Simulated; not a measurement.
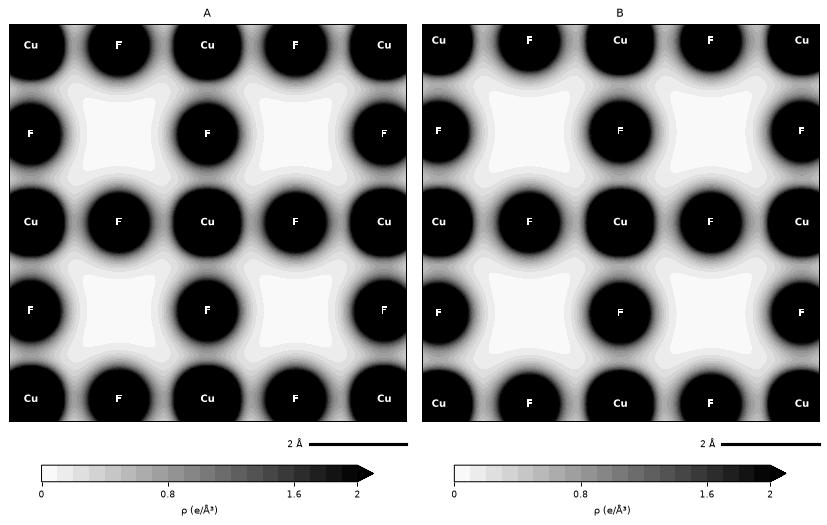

CuF$_{2}$. The valence pseudo-density of two cells that differ in size, on the (001) plane of each (indices in the axes of the calculation cell), at one length scale and on one colour scale; one has 15.9 and the other 17.2 Å³ an atom.

Space group P4/mmm; a structure from a database of computed crystals, not necessarily the ambient phase.

Computed with an electronic-structure code, Kohn-Sham DFT of a periodic cell, r2SCAN, built-in PAW.

Core electrons are frozen (PAW), and the valence fields are smoothed inside the atomic spheres.

The larger cell:

```yaml
crystal:
  lattice:
    - [3.77183, 0.00000, 0.00000]
    - [0.00000, 3.77183, 0.00000]
    - [0.00000, 0.00000, 3.63120]
  atoms:
    - { symbol: Cu, position: [0.00000, 0.00000, 0.00000] }
    - { symbol: F, position: [0.00000, 0.50000, 0.00000] }
    - { symbol: F, position: [0.50000, 0.00000, 0.00000] }
```

The smaller cell: a = 3.671 Å, b = 3.671 Å, c = 3.534 Å, α = 90.00°, β = 90.00°, γ = 90.00°.

> Which panel shows the smaller cell, and what does the compression change?

Panel A is the smaller cell, by 8 % in volume. From the larger cell to the smaller, Cu–F goes from 1.89 to 1.84 Å, and the density at its midpoint from 0.66 to 0.76 e/Å³; the pressure goes from −4.5 to 1.5 GPa.

Timing: of two timed runs behind this (r2SCAN single point; inputs of 3 atoms), the shorter took 3.7 s of wall time and the longer 3.9 s, on 2 threads of AMD EPYC 7R43 (Zen 3). Launch command: `dft run input.yaml --threads 2 --pin off --max-ram 5632MiB --backend cpu --events-out ev --progress --plain --runs-dir out`. The hosts were shared, and the program was a development build.
